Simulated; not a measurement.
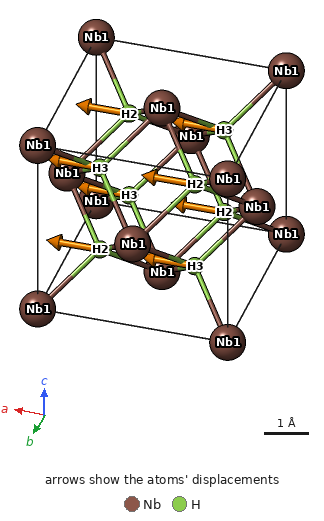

Lattice vibrations of a crystal of NbH₂ at 1.02 times its rest volume, space group Fm-3m (No. 225), at the zone centre. The optical levels lie at 1078 (×3), 1265 (×3) cm⁻¹. One mode is drawn. Displacements are drawn as orange arrows; their common scale and sign are arbitrary. Style: ball-and-stick. Shown: the conventional cell (4 times the calculation's cell), from a free direction. Lengths and directions refer to the drawn axes.

Computed with DFT PBEsol, scalar-relativistic, plane waves, PAW. (plane-wave cutoff 420 eV; k-point mesh 16 × 16 × 16; occupations fermi dirac; smearing width 0.15 eV; no spin polarisation)

The frequencies depend somewhat on the k-mesh and the smearing.

### Which of these frequencies is the drawn mode's?

The level at 1078 cm⁻¹. This is the T₁u mode (triply degenerate; one member of the set is drawn), the lowest optical level, infrared-active by symmetry. The Nb atoms hardly move; the H sublattice moves as a whole against them, along a; the kinetic energy is shared as H 98 %, Nb 2 %. In this calculation the crystal has no gap, so free carriers would screen its infrared response.

The PBEsol phonon run behind this took 26 s on one thread of Arm Neoverse V1, with a peak memory of 0.55 GiB. Launch command: `dft run input.yaml --threads 1 --pin off --max-ram 3072MiB --backend cpu --events-out ev --progress --plain --runs-dir out`. The host was shared, and the program was a development build.
